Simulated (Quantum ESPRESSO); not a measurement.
**Sc: 7 runs along one coordinate**

System: Sc (P-1, 1 atom in the cell).
Method: Kohn-Sham DFT of a periodic cell, PBE, SSSP 1.3 efficiency PBE, no spin polarisation (Quantum ESPRESSO 7.5).

The 7 runs differ only in the geometry, by an even scaling of the cell at fixed fractional positions. The structure derives from a Materials Project entry.

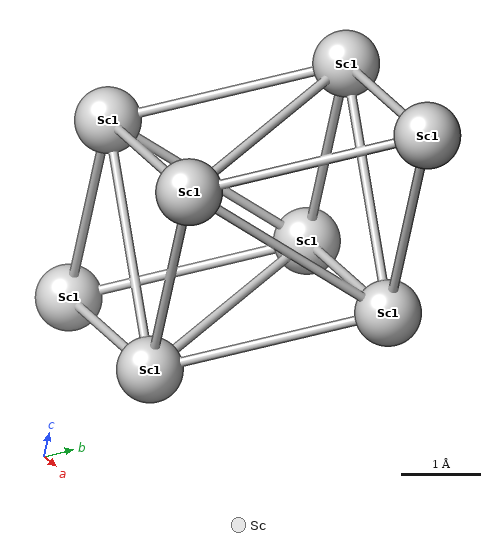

Figure 1. The structure of run 4 (ball-and-stick view of the cell of the calculation, seen slightly off an axis; atoms are numbered from 1 in the order of the input).

## Input of run 4
```
&CONTROL
  calculation = 'scf'
  prefix = 'pwscf'
  outdir = './tmp'
  pseudo_dir = './pseudo'
  tprnfor = .true.
  tstress = .true.
  disk_io = 'nowf'
/
&SYSTEM
  ibrav = 0
  nat = 1
  ntyp = 1
  ecutwfc = 60
  nbnd = 11
  occupations = 'smearing'
  smearing = 'fd'
  degauss = 0.00367493
/
&ELECTRONS
  conv_thr = 2d-10
  electron_maxstep = 120
  mixing_beta = 0.5
/
ATOMIC_SPECIES
Sc    44.9559 Sc_ONCV_PBE-1.0.oncvpsp.upf
CELL_PARAMETERS angstrom
   3.2019616822    0.0000000000    0.0000000000
   1.5021078373    2.8441406042    0.0000000000
   1.5489936237    0.9264468030    2.6741812389
ATOMIC_POSITIONS crystal
Sc     0.0000000000    0.0000000000    0.0000000000
K_POINTS automatic
10 10 10 0 0 0
```

Command:
```bash
OMP_NUM_THREADS=1 pw.x -in pw.in > pw.out
```

Lattice vectors (Å) and fractional positions of run 4:
```
   3.201962    0.000000    0.000000
   1.502108    2.844141    0.000000
   1.548994    0.926447    2.674181
Sc  0.000000  0.000000  0.000000
```

Run 5 differs from it as follows:
```diff
-   3.2019616822    0.0000000000    0.0000000000
-   1.5021078373    2.8441406042    0.0000000000
-   1.5489936237    0.9264468030    2.6741812389
+   3.2231673444    0.0000000000    0.0000000000
+   1.5120558612    2.8629765214    0.0000000000
+   1.5592521586    0.9325823911    2.6918915646
```

## Results, with one run withheld

```tsv
run	volume per atom (Å³)	free energy per atom, from the lowest run given (meV)	pressure (GPa)
1	22.892	23.15	4.42
2	23.379	11.73	3.11
3	23.866	4.12	1.91
4	24.353	0.00	0.81
5	24.840	?	?
6	25.327	1.20	−1.15
7	25.815	6.05	−2.03
```

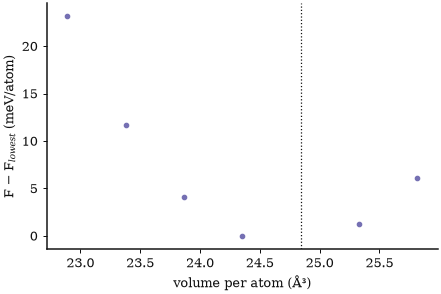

Figure 2. Free energy per atom of the runs given; the dotted line marks run 5.

What should run 5 give?

A cubic polynomial in V^(−2/3) (the Birch–Murnaghan form), fitted to the 6 runs given, misses them by under 0.01 meV per atom. With x = V^(−2/3) − 0.11941 Å⁻², it reads F = 0.69276 + 2031.4 x + 6.2167e+05 x² − 2.3926e+06 x³ (meV per atom). At run 5 it gives −0.89 meV per atom, and the run itself gives −0.89. The slope of the fit gives a pressure −dF/dV of −0.21 GPa there, and the run prints −0.21 GPa. The fit has its minimum at 24.736 Å³ per atom, where V d²F/dV² gives 50.6 GPa. Cell shape and fractional positions are held, so this is the stiffness under even scaling; the relaxed bulk modulus wasn't computed.

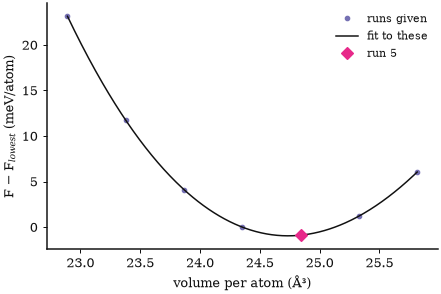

Figure 3. The fit and the withheld run.

## Some lines of the output (run 5)
```
[...]
     unit-cell volume          =     167.6312 (a.u.)^3
     number of k points=   504  Fermi-Dirac smearing, width (Ry)=  0.0037
     total energy              =     -91.85955745 Ry
     total energy              =     -91.86141313 Ry
     total energy              =     -91.86145099 Ry
     total energy              =     -91.86145397 Ry
     total energy              =     -91.86145432 Ry
     total energy              =     -91.86145434 Ry
     the Fermi energy is     9.4123 ev
!    total energy              =     -91.86145434 Ry
     The total energy is F=E-TS. E is the sum of the following terms:
     Computing stress (Cartesian axis) and pressure
          total   stress  (Ry/bohr**3)                   (kbar)     P=       -2.09
```

Run times: 7 timed runs behind this (PBE single point) needed 52 to 66 s of wall time each (median 61 s), on one thread of Arm Neoverse V2. The hosts were shared with other jobs.
